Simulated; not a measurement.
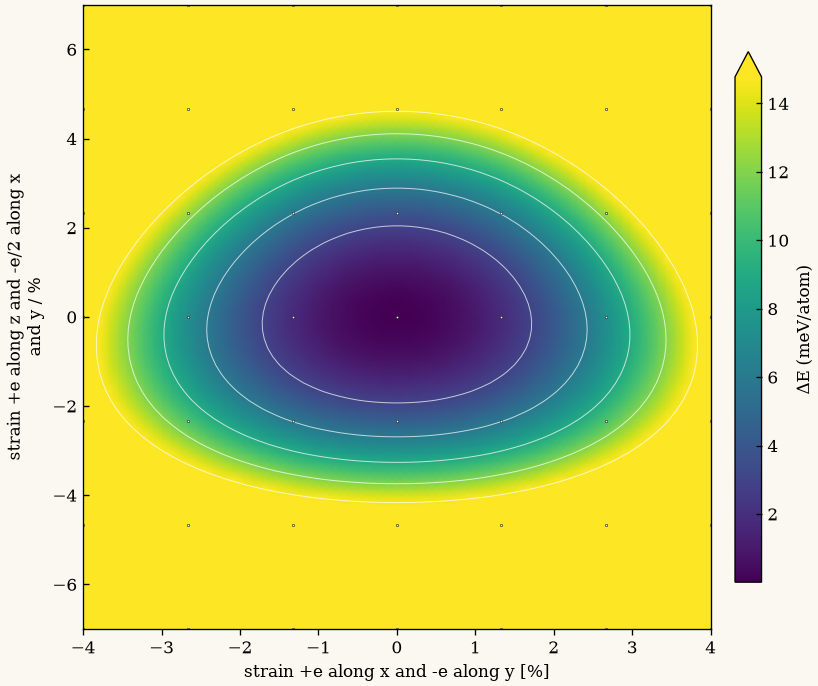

Al₂Cu (Fm-3m, No. 225; 3 atoms in the cell). The energy is mapped over two homogeneous strains. First axis: strain +e along x and -e along y. Second axis: strain +e along z and -e/2 along x and y. Nothing is relaxed (symmetry fixes all fractional coordinates). The grid has 7 × 7 points; 28 points were computed and 21 follow by symmetry. Points are written as (first, second). All energies are given in meV/atom relative to the lowest grid point. Computed with an electronic-structure code, DFT LDA, scalar-relativistic, plane waves, PAW. Settings: cutoff 520 eV, k-mesh 14×14×14, gaussian smearing 0.15 eV, no spin polarisation.

Drawn: a smooth colour map with a few white contour lines, dots at the grid points, one colour for all values above the top of the scale. Between grid points the surface is interpolated.

Where is the minimum, and how stiff is the crystal against these two strains (in GPa)?

The interpolated minimum is at 0.0 % and 0.0 %. Divided by the cell volume of 45.6 Å³, the second derivatives of the energy there are about 210 GPa along the first strain and 157 GPa along the second, with a cross term of about 0 GPa (clamped ions). Round the minimum the two coordinates are nearly uncoupled.

PAW datasets: the set soft_1.

Run time: the run behind this (3 atoms in its input) needed 11 min on 2 threads of Arm Neoverse N1. Launch command: `dft run input.yaml --threads 2 --pin off --max-ram 4096MiB --backend cpu --events-out ev --progress --plain --runs-dir out`. The host was shared with other jobs. The program was a development build.
